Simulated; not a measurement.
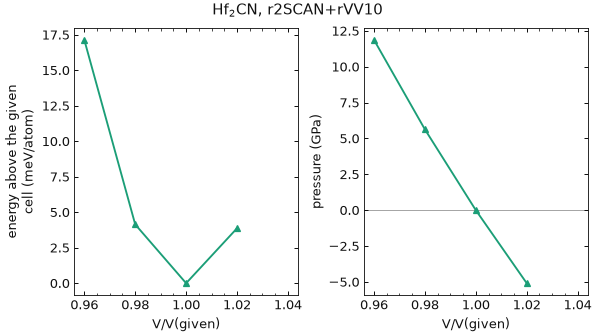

The figure shows the energy above the given cell and pressure against V/V(given) for Hf₂CN, space group R-3m (No. 166).

Structure:
```yaml
crystal:
  lattice:
    - [1.61684, 0.93348, 5.28938]
    - [-1.61684, 0.93348, 5.28938]
    - [0.00000, -1.86696, 5.28938]
  atoms:
    - { symbol: C, position: [0.00000, 0.00000, 0.00000] }
    - { symbol: Hf, position: [0.74858, 0.74858, 0.74858] }
    - { symbol: Hf, position: [0.25142, 0.25142, 0.25142] }
    - { symbol: N, position: [0.50000, 0.50000, 0.50000] }
```

Calculation: plane-wave density functional theory, PAW datasets, Gaussian smearing 0.05 eV: equation of state, the given zero-pressure cell scaled in volume with shape and atoms relaxed (as far as symmetry leaves them free). Level: r2SCAN with rVV10, no spin polarisation. The state reached is without moments.

- exact exchange fraction: 0
- fraction rule: fixed
- exchange screening: 0 1/Å
- wave cutoff: 500 eV
- k mesh: 8×8×8

V(given) is 11.97 Å³/atom.

The point at V/V(given) 1.04 is left out of the plot. What does the calculation give there?

```csv
V/V(given),energy above the given cell (meV/atom),pressure (GPa)
1.04,14.97,-9.68
```

Keep in mind: no spin-orbit coupling, which matters for these elements.

Cost: 5 of the runs behind this (inputs of 4 atoms) took 23 to 33 s of wall time each (median 28 s), on 4 threads of Arm Neoverse V1. Launch command: `dft run input.yaml --threads 4 --pin off --max-ram 8192MiB --backend cpu --events-out ev --progress --plain --runs-dir out`. The hosts were shared, and the program was a development build.
